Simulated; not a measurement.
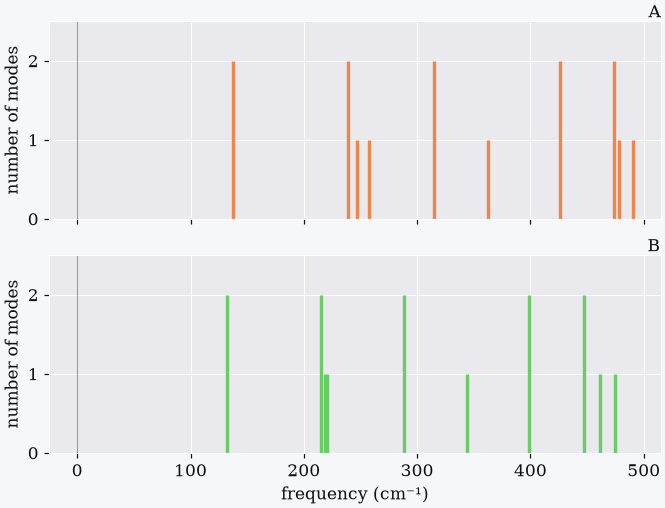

The figure compares two calculations of the zone-centre optical phonon frequencies (the three acoustic modes are left out). The first is for YOF, space group R-3m (No. 166).

Structure:
```cif
data_structure
_symmetry_space_group_name_H-M 'P 1'
_symmetry_Int_Tables_number 1
_cell_length_a 6.6930
_cell_length_b 6.6930
_cell_length_c 6.6930
_cell_angle_alpha 32.950
_cell_angle_beta 32.950
_cell_angle_gamma 32.950
_cell_volume 78.93
loop_
_atom_site_label
_atom_site_type_symbol
_atom_site_fract_x
_atom_site_fract_y
_atom_site_fract_z
_atom_site_occupancy
Y1 Y 0.24093 0.24093 0.24093 1
Y2 Y 0.75907 0.75907 0.75907 1
O1 O 0.12180 0.12180 0.12180 1
O2 O 0.87820 0.87820 0.87820 1
F1 F 0.37013 0.37013 0.37013 1
F2 F 0.62987 0.62987 0.62987 1
```

Computed with an electronic-structure code: harmonic phonon frequencies at the zone centre with atoms at rest in the given cell, without the long-range term of polar modes, the three translations left out, imaginary frequencies are negative; plane waves with PAW datasets, Γ-centred k mesh. Level: PBEsol, no spin polarisation.

```
                            setting            value
                        wave cutoff           420 eV
                             k mesh            6×6×6
                        occupations            fixed
volume relative to the relaxed cell             1.02
                      phonon method  linear response
```

In the second, the cell is compressed by 3.9 % in volume, to 12.64 Å³/atom.

Which of A and B is the second calculation, and what did the change do?

A. The highest mode rises from 474.9 to 490.3 cm⁻¹ (+3.2 %) and the lowest optical mode rises from 132.4 to 137.9 cm⁻¹ (+4.2 %). The shift of the highest mode amounts to a Grüneisen parameter of 0.80.

Time and hardware: of two timed runs behind this (PBEsol phonon), the shorter needed 5.4 min of wall time and the longer 6.9 min, on 2 threads of AMD EPYC (Zen 3). Launch command: `dft run input.yaml --threads 2 --pin off --max-ram 7168MiB --backend cpu --events-out ev --progress --plain --runs-dir out`. The hosts were shared, and the program was a development build.
